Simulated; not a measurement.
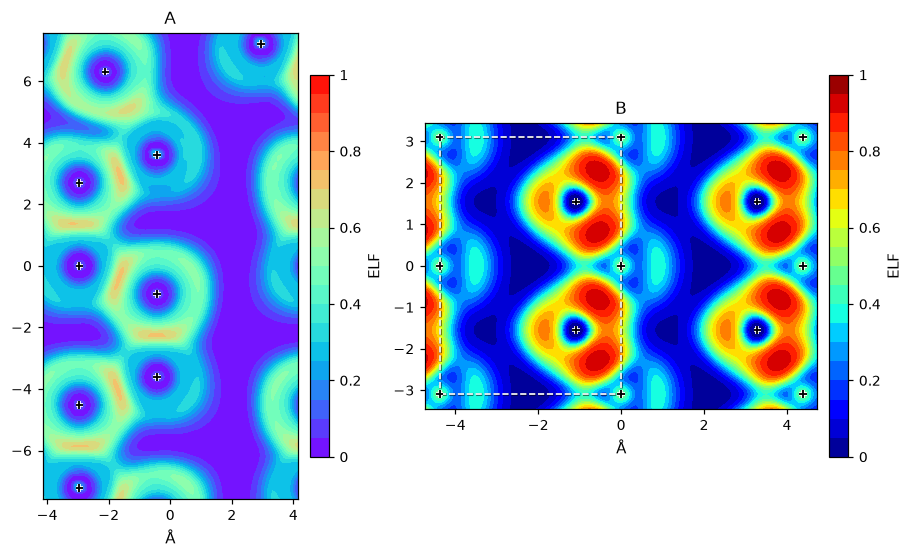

The electron localisation function of 2 systems, each on a plane through atoms (crosses mark nuclei in the plane).

Method: DFT PBE, scalar-relativistic, plane waves, PAW.

System 1: GaSb, the (010) plane of the conventional cell. Space group Cm; a point of a scan over the structure, not its minimum; a cell that goes back to a database of computed crystals (as listed there, or changed since), not necessarily the ambient phase; not relaxed (largest force 1.0 eV/Å); PAW files of the earlier set (soft_1).

```cif
data_structure
_symmetry_space_group_name_H-M 'P 1'
_symmetry_Int_Tables_number 1
_cell_length_a 7.5865
_cell_length_b 4.3801
_cell_length_c 14.5312
_cell_angle_alpha 90.000
_cell_angle_beta 96.662
_cell_angle_gamma 90.000
_cell_volume 479.60
loop_
_atom_site_label
_atom_site_type_symbol
_atom_site_fract_x
_atom_site_fract_y
_atom_site_fract_z
_atom_site_occupancy
Ga1 Ga 0.86809 0.50000 0.15643 1
Ga2 Ga 0.36809 0.00000 0.15643 1
Ga3 Ga 0.97921 0.50000 0.65643 1
Ga4 Ga 0.47921 0.00000 0.65643 1
Ga5 Ga 0.86809 0.00000 0.90643 1
Ga6 Ga 0.36809 0.50000 0.90643 1
Ga7 Ga 0.75698 0.00000 0.40643 1
Ga8 Ga 0.25698 0.50000 0.40643 1
Sb1 Sb 0.90967 0.50000 0.34352 1
Sb2 Sb 0.40967 0.00000 0.34352 1
Sb3 Sb 0.52078 0.00000 0.84352 1
Sb4 Sb 0.02078 0.50000 0.84352 1
Sb5 Sb 0.68745 0.00000 0.09352 1
Sb6 Sb 0.18745 0.50000 0.09352 1
Sb7 Sb 0.79856 0.00000 0.59352 1
Sb8 Sb 0.29856 0.50000 0.59352 1
```

System 2: SiC, the (101) plane of the conventional cell. Space group F-43m; PAW files of the earlier set (soft_1).

> Which map belongs to which system?

Panel A is system 1, GaSb: the plane holds Ga and Sb. Ga–Sb (2.70 Å): the ELF peaks at about 0.70 between the atoms. Panel B is system 2, SiC: the plane holds Si and C. Si–C (1.90 Å): the ELF peaks at about 0.95 between the atoms; a shared electron pair.

Wall time of the runs: PBE cell relaxation (2 atoms), 7.6 s on one thread of Arm Neoverse V2; PBE single point (8 atoms), 57 s on 4 threads of Arm Neoverse V1. Launch command of the longer: `dft run input.yaml --threads 4 --pin off --max-ram 8192MiB --backend cpu --events-out ev --progress --plain --runs-dir out`. This isn't a like-for-like benchmark. The hosts were shared, so the times are rough. The program was a development build.
